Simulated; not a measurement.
HPb₈

```
Pb H
1.0
    10.09116    0.00000    0.00000
     0.00000    0.00000  -10.09116
     0.00000   10.09116    0.00000
Pb H
32 4
Direct
  0.87036 0.62964 0.37036
  0.37036 0.62964 0.87036
  0.37036 0.12964 0.37036
  0.87036 0.12964 0.87036
  0.62964 0.62964 0.12964
  0.12964 0.62964 0.62964
  0.12964 0.12964 0.12964
  0.62964 0.12964 0.62964
  0.62964 0.87036 0.37036
  0.12964 0.87036 0.87036
  0.12964 0.37036 0.37036
  0.62964 0.37036 0.87036
  0.37371 0.87371 0.12629
  0.87371 0.87371 0.62629
  0.87371 0.37371 0.12629
  0.37371 0.37371 0.62629
  0.87036 0.87036 0.12964
  0.37036 0.87036 0.62964
  0.37036 0.37036 0.12964
  0.87036 0.37036 0.62964
  0.12629 0.87371 0.37371
  0.62629 0.87371 0.87371
  0.62629 0.37371 0.37371
  0.12629 0.37371 0.87371
  0.12629 0.62629 0.12629
  0.62629 0.62629 0.62629
  0.62629 0.12629 0.12629
  0.12629 0.12629 0.62629
  0.37371 0.62629 0.37371
  0.87371 0.62629 0.87371
  0.87371 0.12629 0.37371
  0.37371 0.12629 0.87371
  0.50000 0.50000 0.00000
  0.00000 0.50000 0.50000
  0.00000 0.00000 0.00000
  0.50000 0.00000 0.50000
```

Space group F-43m; computed without spin polarisation.

The calculation used DFT r2SCAN, scalar-relativistic, plane waves, PAW.

**What can the converged valence pseudo-density and electron localisation function tell about the bonding?**

Pb–H (2.27 Å): ρ at the midpoint is about 0.43 e/Å³; the ELF climbs to about 1 towards the hydrogen.

**Does the calculation make it a metal, or give it a gap?**

It has no gap at the Fermi level in this calculation.

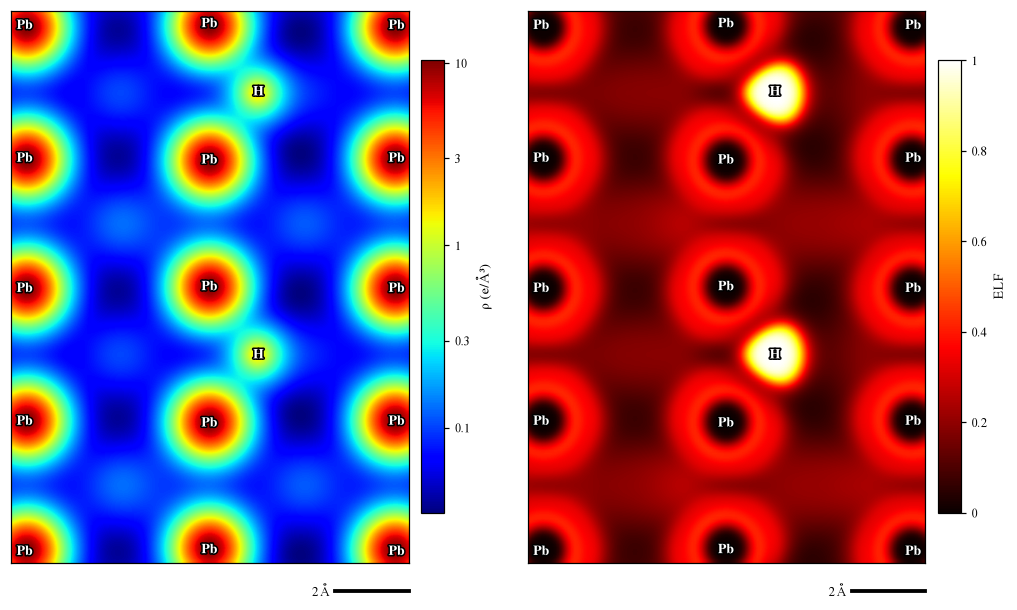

Computed valence pseudo-density and electron localisation function on the (101) plane of the conventional cell, in this order. 

In a PAW calculation such maps are meaningful between the atoms, not at the nuclei.

A run of the r2SCAN cell relaxation behind this (9 atoms in its input) took 1.8 min of wall time on 2 threads of Intel Xeon Platinum 8488C (Sapphire Rapids). Launch command: `dft run input.yaml --threads 2 --pin off --max-ram 5120MiB --backend cpu --events-out ev --progress --plain --runs-dir out`. The host was shared, and the program was a development build.
